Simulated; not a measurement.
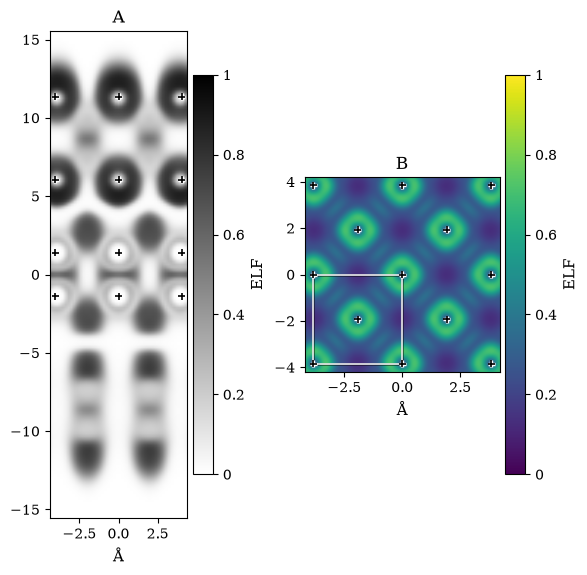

The electron localisation function of 2 systems, each on a plane through atoms (crosses mark nuclei in the plane).

Computed with DFT r2SCAN, scalar-relativistic, plane waves, PAW.

System 1: Ir, the (100) plane of the conventional cell. Space group Fm-3m; computed without spin polarisation.

```yaml
crystal:
  lattice:
    - [3.84416, 0.00000, 0.00000]
    - [0.00000, 3.84416, 0.00000]
    - [0.00000, 0.00000, 3.84416]
  atoms:
    - { symbol: Ir, position: [0.00000, 0.00000, 0.00000] }
    - { symbol: Ir, position: [0.50000, 0.50000, 0.00000] }
    - { symbol: Ir, position: [0.50000, 0.00000, 0.50000] }
    - { symbol: Ir, position: [0.00000, 0.50000, 0.50000] }
```

System 2: InSe (slab), the (100) plane of the calculation cell, a cut from vacuum to vacuum. 

```xyz
12
Lattice="4.0411 0.0000 0.0000 -2.0206 3.4997 0.0000 0.0000 0.0000 69.9303" Properties=species:S:1:pos:R:3 pbc="T T T"
Se    0.0000    0.0000   23.6092
In    2.0206    1.1666   24.8693
In    2.0206    1.1666   27.6665
Se    0.0000    0.0000   28.9267
Se    2.0206    1.1666   32.3050
In    0.0000    2.3332   33.5651
In    0.0000    2.3332   36.3637
Se    2.0206    1.1666   37.6239
Se    0.0000    2.3332   41.0022
In    0.0000    0.0000   42.2631
In    0.0000    0.0000   45.0603
Se    0.0000    2.3332   46.3204
```

> Match each panel to its system.

Panel A is system 2, InSe: the plane holds In and Se. In–In (2.80 Å): the ELF reaches about 0.60 near the midpoint. Panel B is system 1, Ir: the plane holds Ir. Ir–Ir (2.72 Å): the ELF is about 0.35 at the midpoint (no shared electron pair shows on this line).

Of two timed runs behind this (r2SCAN cell relaxation), the shorter needed 35 s of wall time and the longer 5.4 min, on 1 to 8 threads of Intel Xeon Platinum 8175M (Skylake/Cascade Lake) or Intel Xeon Platinum 8488C (Sapphire Rapids). Launch command of the longer: `dft run input.yaml --threads 8 --pin off --max-ram 22528MiB --backend cpu --events-out ev --progress --plain --runs-dir out`. The hosts were shared, so the times are rough. The program was a development build.
